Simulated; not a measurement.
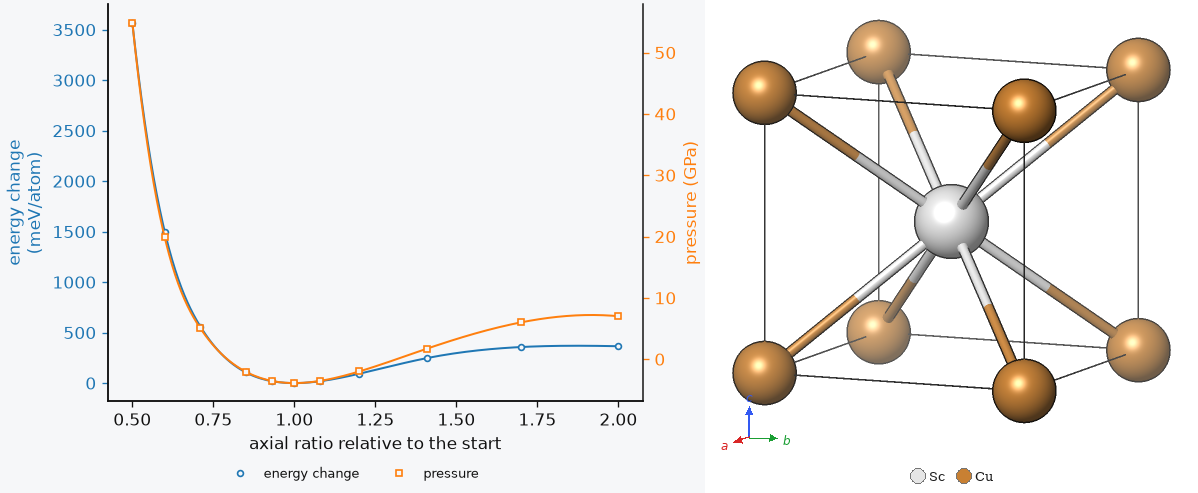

The plot gives the computed energy change and pressure against relative axial ratio for ScCu, space group Pm-3m (No. 221). The cell is drawn beside the plot.

Starting cell:
```
CELL_PARAMETERS angstrom
3.25600 0.00000 0.00000
0.00000 3.25600 0.00000
0.00000 0.00000 3.25600
ATOMIC_POSITIONS crystal
Sc 0.50000 0.50000 0.50000
Cu 0.00000 0.00000 0.00000
```

How it was computed, with an electronic-structure code: deformation of a crystal at fixed volume, lengths along the axis scaled against those across it, fractional coordinates fixed, by plane-wave density functional theory with PAW datasets, free energies less that of the undisturbed cell, pressure positive in compression; scalar-relativistic. Level: PBEsol, no spin polarisation.

```csv
setting,value
wave cutoff,420 eV
k mesh,16×16×16
occupations,Gaussian
smearing width,0.15 eV
k shift,"(0, 0, 0) (mesh steps)"
start,as given
path,trigonal
axis direction,"(0.5774, 0.5774, 0.5774) (Cartesian unit vector)"
```

> Where does the curve of the energy change have its lowest point?

The lowest computed point is at relative axial ratio 1.00 (0 meV/atom).

> How does the pressure vary with relative axial ratio?

It goes from 54.9 GPa at relative axial ratio 0.50 to 7.0 GPa at 2.00, not monotonically, with a low of −3.9 GPa at 1.00, and changes sign near 0.81 and 1.31.

Keep in mind: atoms far too close at some points of the scan; reference crystal is not relaxed.

Cost: 11 of the runs behind this (PBEsol single point; inputs of 2 atoms) needed 4 to 17 s of wall time each (median 11 s), on one thread of Arm Neoverse V2. Launch command: `dft run input.yaml --threads 1 --pin off --max-ram 2560MiB --backend cpu --events-out ev --progress --plain --runs-dir out`. The hosts were shared with other jobs. The program was a development build.
